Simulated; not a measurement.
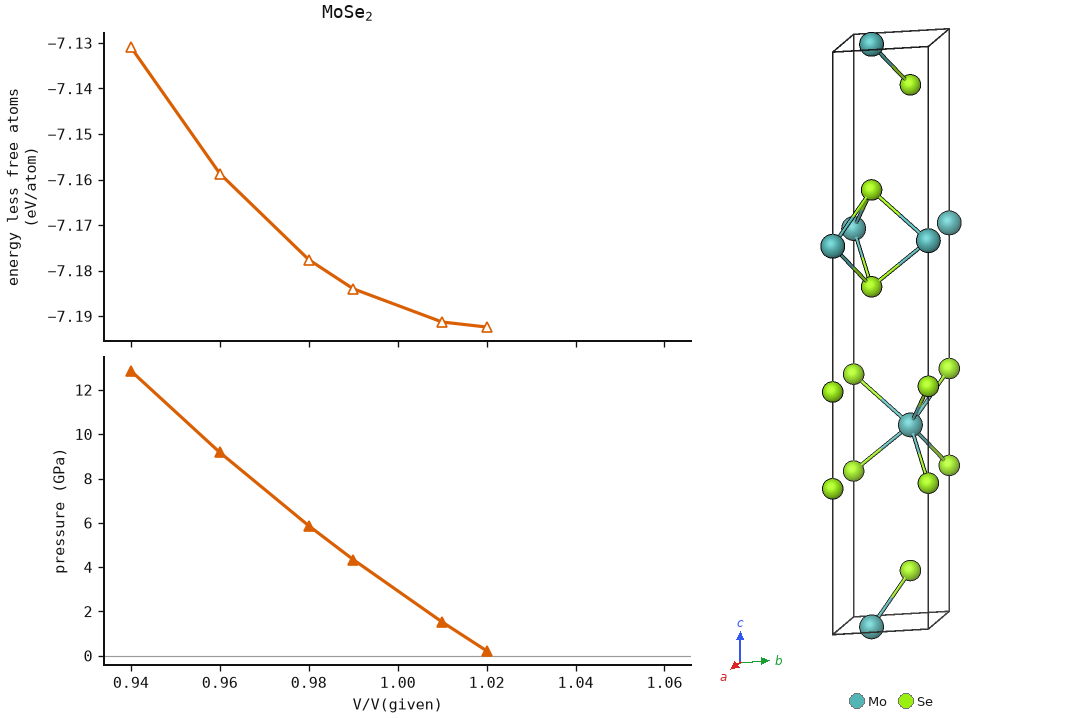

The plot gives the computed energy less free atoms and pressure against V/V(given) for MoSe₂, space group R3m (No. 160). The conventional cell is drawn beside the plot.

Cell as given: a = 6.738 Å, b = 6.738 Å, c = 6.738 Å, α = 28.28°, β = 28.28°, γ = 28.28°; 3 atoms.

Method: periodic Kohn-Sham DFT of a crystal at fixed atoms, scaled to the stated factor times the given cell; pressure positive in compression, energy less spherical unpolarised free atoms. Level: PBEsol.

```tsv
setting	value
method	all-electron LAPW
relativity	scalar
k mesh	14×14×14
occupations	Fermi–Dirac
smearing width	0.08 eV
basis error target	0.5 (meV/atom)
nucleus	Gaussian
```

V(given) is 20.22 Å³/atom.

The points at V/V(given) 1.04 and 1.06 are left out of the plot. What values does the calculation give there?

```json
{"V/V(given)": "1.04", "energy less free atoms (eV/atom)": "-7.1899", "pressure (GPa)": "-2.2"}
{"V/V(given)": "1.06", "energy less free atoms (eV/atom)": "-7.1816", "pressure (GPa)": "-4.3"}
```

Note: the atomic fractions, and in a volume scan the shape, are frozen while scaling, which makes layered, chain and framework solids too stiff.

Run times: 8 timed runs behind this (inputs of 3 atoms) needed 4.1 to 11 min of wall time each (median 7.6 min), on one thread of Arm Neoverse V1 or Intel Xeon 6975P-C (Granite Rapids). Launch command: `dft run input.yaml --threads 1 --pin off --max-ram 4096MiB --backend cpu --events-out ev --progress --plain --runs-dir out`. The hosts were shared with other jobs. The program was a development build.
